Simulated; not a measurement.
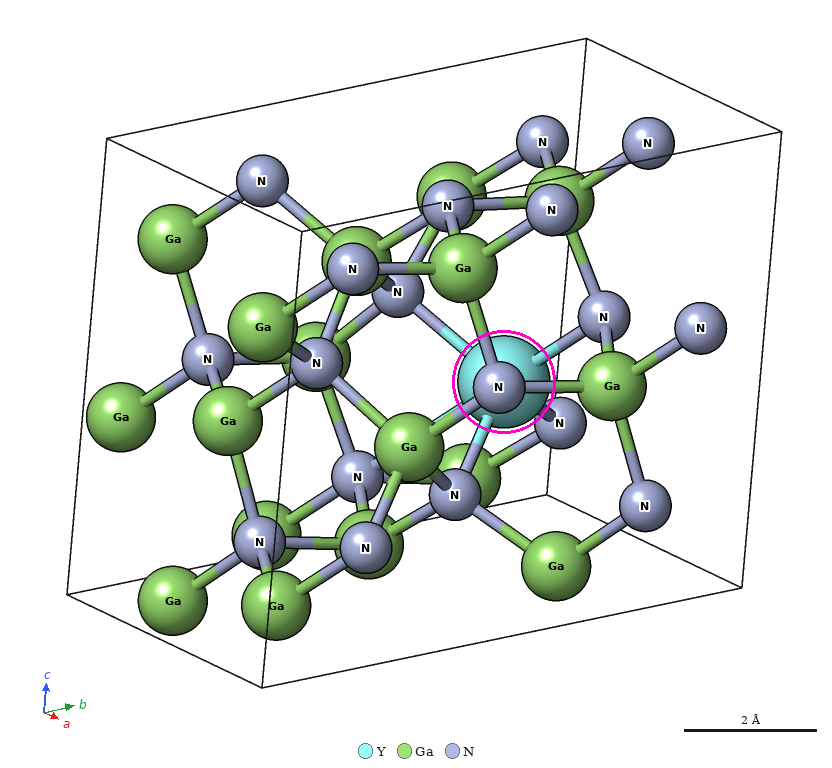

A ball-and-stick picture of a crystal structure, seen slightly off an axis. The edges of the simulation cell are marked.

Cell dimensions are a = 7.568 Å, b = 7.568 Å, c = 7.568 Å, α = 78.22°, β = 78.22°, γ = 78.22°.

The composition is YGa$_{17}$N$_{18}$.

### Which of the Bravais lattices applies?

Rhombohedral (trigonal R) lattice; the crystal system is trigonal.

### What is Ga bonded to?

Four N in a tetrahedral arrangement at about 1.9 to 2.0 Å.

### Describe the bonded network.

The bonds build a three-dimensional framework.

The initial geometry was a structure listed in the Materials Project, repeated into a supercell with a point defect put in. The atoms were relaxed in a fixed cell with the program, DFT PBEsol, scalar-relativistic, plane waves, PAW.

Time and hardware: the PBEsol relaxation behind this (36 atoms in its input) took 29 s of wall time on 8 threads of Arm Neoverse V1, with a peak memory of 1.1 GiB. The host was shared with other jobs. The program was a development build.
